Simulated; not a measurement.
## Single-point calculation of C$_{6}$H (part 2 of 2)

C$_{6}$H (slab, 14 atoms in the cell); DFT LDA, scalar-relativistic, plane waves, PAW, PAW set soft_1, no spin polarisation; cutoff 420 eV, 6×3×1 k-mesh, Gaussian smearing of 0.1 eV. The structure derives from a Materials Project entry.

Geometry of the input (Å; fractional positions):
```
4.8889  0.0000  0.0000
-1.2222  8.7843  0.0000
0.0000  0.0000  22.7473
C  0.0194  0.0774  0.1758
C  0.5194  0.0774  0.1758
C  0.2742  0.0968  0.2060
C  0.7742  0.0968  0.2060
C  0.2839  0.1355  0.2662
C  0.7839  0.1355  0.2662
C  0.0386  0.1545  0.2955
C  0.5386  0.1545  0.2955
C  0.0488  0.1953  0.3584
C  0.5488  0.1953  0.3584
C  0.3031  0.2124  0.3845
C  0.8031  0.2124  0.3845
H  0.0488  0.1530  0.4184
H  0.0488  0.2376  0.4184
```

```
WARN: The output density's exchange-correlation potential varies sharply where the density is thin. Do not read a vacuum level from v_tot or v_xc, or from such a field of the output density. On a cell that repeats whose density bears no net charge and no dipole along the vacuum's axis use v_es (v_loc + v_h of the components); under efield.dipole_correction with no amplitude use v_es + v_field, which holds any external_charges[].barrier, or the levels of the report's work_function block, which leave it out; under a non-zero efield.amplitude the vacuum is tilted and has no level; on a cell that repeats and bears such a dipole with no correction it is tilted too, and efield.dipole_correction with no amplitude gives each side of its ramp a level where efield: is served; in a cell that repeats whose density bears a net charge (total_charge, or a fill off its count) it is curved and has none; of a slab under crystal.periodic whose density bears no net charge use v_es, which has a level on each side, short of where the two are joined; of another it falls or rises all the way out and has none; of a slab beside external_charges read slab_vacuum_level instead, which it has where they leave it neutral. The grid or the basis barely resolves most such structure, and the values can differ between equally converged runs; as a rule a tighter scf.convergence.dr2_threshold does not remove it. Where the density itself ripples (under the LDA too) a higher basis.ecutwfc lessens it. The files hold the spikes' plane waves up to the density's cutoff. Files: v_tot_of_output_density and the like, and their columns of v_z.tsv (output.write_potential); v_xc_of_output_density and the like, and their columns of v_comp_z.tsv (output.write_potential_components). Measured: with its Gaussian average of σ = 0.25 Å subtracted twice, the exchange-correlation potential is over 0.1 eV at 1346 of the grid points where the equally averaged density (valence and model cores) is under 1e-3 e/Å³, and 0.350 eV at the most among them, at an averaged density of 3.4e-5 e/Å³. The input density's (outcome.potential() and, of a run that writes arrays, v_tot and v_xc) is over 0.1 eV, so measured, at 1364 points of its own thin density, 0.350 eV at the most. See output.write_potential in the manual, Limitations
SCF converged after 18 iterations
Free energy (F): -2930.541263 eV
Harris-Foulkes:  -2930.541263 eV  (|F-HF|=9.10e-8)
Internal energy: -2930.460790 eV  (E = F + TS)
E sigma→0 (E₀):  -2930.501027 eV
Entropy (-TS):   -0.080473 eV (-5.748 meV/atom)
Fermi energy:    -4.207610 eV
Dipole field:    D = 0.046909 V/Å  (p = 0.253247 e·Å, saw-weighted, corrected)
Work function:   Φ+ = 5.1312 eV   Φ− = 6.1982 eV
Levels:          The Fermi level and band energies are counted from a zero that moves with the ramp; work functions are not
--- Per-component energies (eV) ---
  E_band       = -623.207899
  E_kinetic    = 1083.190391
  E_local      = -16837.955339  (includes V_loc(G=0)·N_el)
  E_nonlocal   = 301.180782
  E_hartree    = 7820.005110
  E_xc         = -570.054303
  E_vxc        = -705.656938  (∫ρ·V_xc dr)
  E_paw        = -1111.816849  (= ΣΔE_a)
  E_vpaw       = -104.553298  (= ΣTr[D̂ρ^β])
  E_aug_tail   = -0.001585  (compensation charges beyond the density's cutoff)
  E_efield     = 0.005940  (sawtooth field / dipole correction)
  E_vefield    = 0.575605  (∫n·V_field dr)
  E_ewald      = 6384.231073
  E_core_change = 0.753990  (= ΣΔE_core)
  E_smearing   = -0.080473  (= −TS)
  E_closure    = 0.000000  (closes the sum)
  Σ components = -2930.541263   (vs F -2930.541263, Δ=0.00e0)
--- Forces (eV/Å), atoms counted from 1 ---
  atom   1  C      0.00463926     0.48321070     2.17899613
  atom   2  C      0.00039199     0.56253293     2.10871051
  atom   3  C     -0.00601272    -0.86342568    -3.44635770
  atom   4  C     -0.00014409    -0.88636851    -3.46531279
  atom   5  C     -0.14220750     0.21201024     0.99793933
  atom   6  C      0.14889732     0.23200366     1.00907084
  atom   7  C     -0.00054733     0.47365143     0.15287535
  atom   8  C      0.00350528     0.39660930     0.93300832
  atom   9  C      0.00171301    -1.03278398   -10.45767767
  atom  10  C      0.06074524    -0.51416714    -0.83806472
  atom  11  C     -1.90155660    -0.28983772     1.63410657
  atom  12  C      1.88472697    -0.00248932     1.52771937
  atom  13  H      1.50947591    -5.07887626     3.20821063
  atom  14  H     -1.56359878     6.30784690     4.45721708
  max |Σ_I F_I| component: 4.41e-4 eV/Å
--- Band table (eV; the first three rows and the last of 10) ---
  k-point 0: bands = ["-23.3389", "-22.1551", "-19.9716", "-18.7261", "-18.6764", "-17.6103", "-17.2655", "-15.8610", "-15.0928", "-14.7838", "-12.4752", "-11.5235", "-11.3203", "-10.8681", "-10.4977", "-9.8847", "-9.2910", "-7.7298", "-7.5777", "-7.0201", "-6.5327", "-6.4715", "-5.8976", "-4.4729", "-4.2346", "-4.1722", "-3.4598", "-2.6075", "-1.4421", "-1.1309", "-0.4385", "-0.1093", "0.5332", "1.1897", "1.4340", "1.7185", "2.0224", "2.2027", "2.5366"]
  k-point 1: bands = ["-23.3389", "-22.1551", "-19.9716", "-18.7261", "-18.6764", "-17.6103", "-17.2655", "-15.8610", "-15.0928", "-14.7838", "-12.4751", "-11.5234", "-11.3204", "-10.8681", "-10.4976", "-9.8848", "-9.2910", "-7.7298", "-7.5778", "-7.0201", "-6.5327", "-6.4715", "-5.8976", "-4.4729", "-4.2345", "-4.1719", "-3.4598", "-2.6076", "-1.4421", "-1.1317", "-0.3834", "0.0651", "0.7123", "0.8973", "1.4516", "1.5404", "1.8510", "2.1436", "2.2257"]
  k-point 2: bands = ["-23.2435", "-22.0784", "-20.2485", "-19.5183", "-18.5649", "-17.1598", "-16.8594", "-15.9695", "-15.0353", "-13.9280", "-12.7088", "-11.5684", "-11.1344", "-10.9538", "-10.6611", "-9.8185", "-9.7236", "-8.0691", "-7.8449", "-7.4345", "-6.9425", "-6.4385", "-5.8340", "-4.4153", "-4.1958", "-4.1328", "-3.5300", "-2.1987", "-1.2225", "-0.4199", "-0.1694", "0.0009", "0.7135", "1.3411", "1.5405", "1.8946", "2.1913", "2.3248", "2.6794"]
  k-point 9: bands = ["-22.8059", "-21.8479", "-21.2390", "-20.2400", "-18.6698", "-17.8864", "-15.3468", "-14.3234", "-13.9940", "-13.3236", "-12.6375", "-12.4174", "-11.5710", "-10.8401", "-10.5483", "-10.2273", "-10.1413", "-9.8409", "-8.8018", "-8.2139", "-6.9817", "-6.1989", "-6.0804", "-5.4622", "-4.2588", "-4.2528", "-1.7312", "-1.4180", "-0.9142", "1.0499", "1.1224", "1.3187", "1.7009", "2.2006", "2.2163", "2.4530", "2.5235", "2.8668", "2.9393"]
```

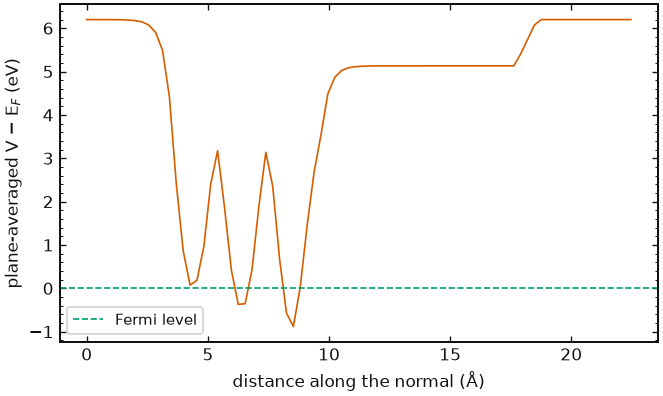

**Figure 1.** Plane average of the electrostatic potential energy of an electron across the cell, from the Fermi level. The vacuum level lies 5.13 eV above the Fermi level on the upper side and 6.20 eV on the lower.

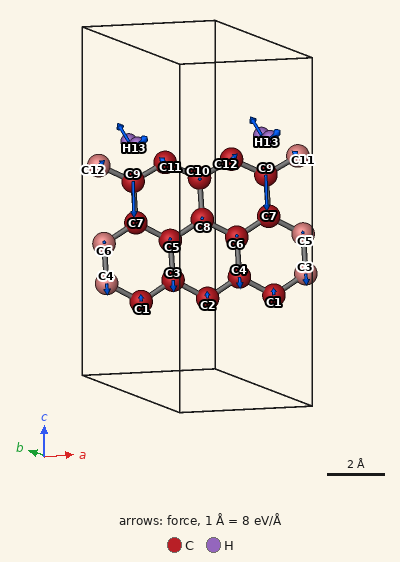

**Figure 2.** Forces on the atoms as blue arrows (ball-and-stick view of the cell of the calculation, with the vacuum cut short, seen slightly off an axis; neighbours outside the cell are drawn fainter; atoms are numbered from 1 in the order of the input); the smallest are left out. The largest act on C9 (10.51 eV/Å); H14 (7.88 eV/Å); H13 (6.19 eV/Å); C4 (3.58 eV/Å), among others. The geometry is not a stationary point of this energy.

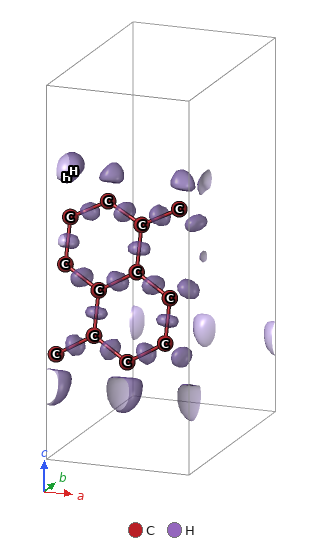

**Figure 3.** Isosurface of the electron localisation function at 0.85 (purple), seen slightly off an axis. Only the valence region is drawn (cores and ρ < 0.01 e/Å³ removed). Sticks mark near contacts. Counts are for one cell; the picture repeats the cell along the surface. The plotted fields are those of the smooth pseudo-waves, so they aren't physical inside the PAW spheres.

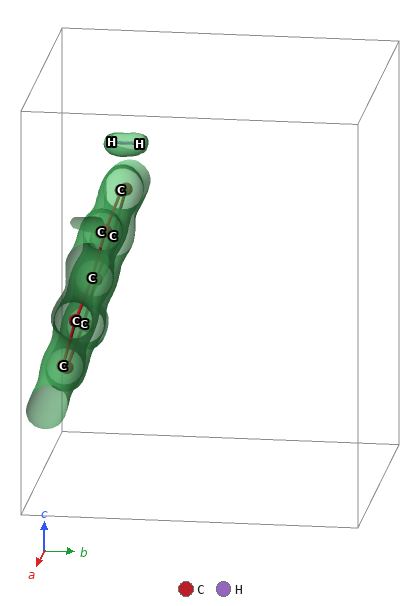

**Figure 4.** Isosurface of the valence electron density at 1 e/Å³ (green), seen at an oblique angle. Sticks mark near contacts. At this value the density is joined into chains; it holds about 50 % of the electrons treated as valence. On the grid the lowest density along these lines, outside the cores, is 1.5 e/Å³ (H–H, 0.75 Å), 2.3 e/Å³ (C–C, 1.37 Å), 2 e/Å³ (C–C, 1.41 Å) and 1.8 e/Å³ (C–C, 1.47 Å).

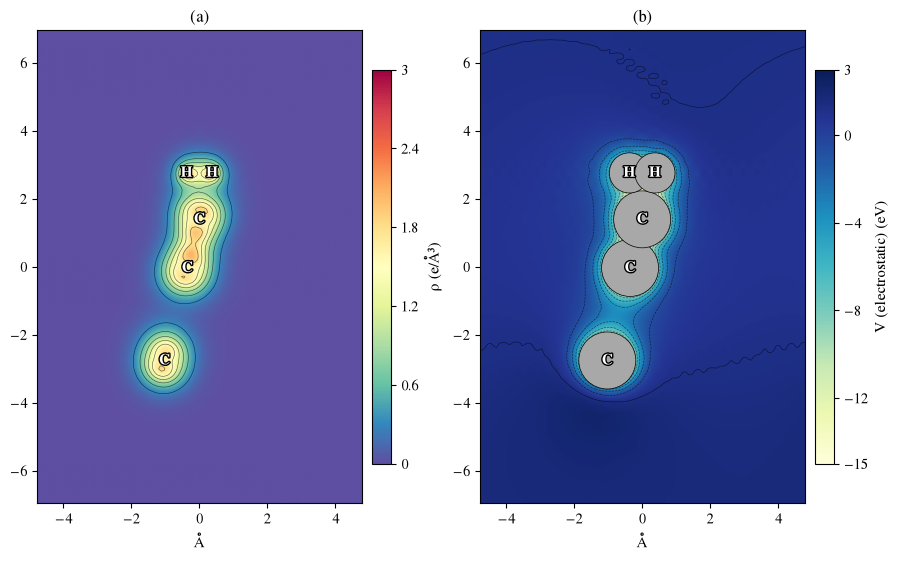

**Figure 5.** (a) valence charge density (pseudo); (b) electrostatic potential (local pseudopotential plus Hartree) felt by an electron on the (100) plane of the calculation cell, a cut from vacuum to vacuum. Grey discs, where drawn, cover atomic cores. H–H (0.75 Å): ρ at the midpoint is about 1.5 e/Å³. C–C (1.47 Å): ρ is about 1.8 e/Å³ halfway. The density dies away to nearly zero in the vacuum.

Results in brief

```csv
quantity,value
outcome,converged
electrons treated,50
free energy,−2930.5413 eV
"work function, top face",5.13 eV
"work function, bottom face",6.20 eV
Fermi energy,−4.208 eV
gap on the k-point mesh,none (metallic)
work function (upper face),5.13 eV
largest force (length of the vector),10.509 eV/Å
hardware,"1 thread of Arm Neoverse N1, 98 GiB of memory available, shared host"
wall time,1.9 min
peak memory,0.75 GiB
```

Remarks

The program warns: the PAW datasets were made with another functional; the exchange-correlation potential is rough where the density is thin.
